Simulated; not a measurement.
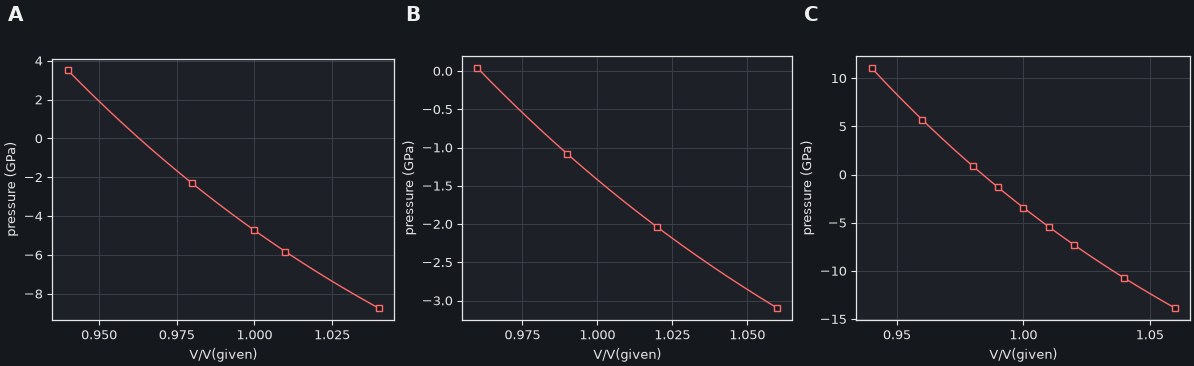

Each panel shows the pressure against V/V(given) for one of these solids: AlRu, Pm-3m (No. 221), 13.4 Å³/atom; Ca₂AsI, R-3m (No. 166), 31.1 Å³/atom; ZnCu, Pm-3m (No. 221), 12.8 Å³/atom.

How it was computed, with an electronic-structure code: periodic Kohn-Sham DFT of a crystal at fixed atoms, scaled to the stated factor times the given cell; pressure positive in compression, energy less spherical unpolarised free atoms. Level: PBEsol.

> Match the panels to the solids.

A is ZnCu (pressure from −8.7 GPa to 3.5 GPa); B is Ca₂AsI (pressure from −3.098 GPa to 0.040 GPa); C is AlRu (pressure from −13.9 GPa to 11.1 GPa).

For Ca₂AsI, limits of the calculation: PAW files made with PBE; field gradient without spin-orbit coupling on heavy atoms; no spin-orbit coupling on heavy atoms; the atomic fractions, and in a volume scan the shape, are frozen while scaling, which makes layered, chain and framework solids too stiff.

Run times: 18 timed runs behind this (inputs of 2 to 4 atoms) took 6.6 to 16 s of wall time each (median 10 s), on one thread of Arm Neoverse V2. The hosts were shared with other jobs. The program was a development build.
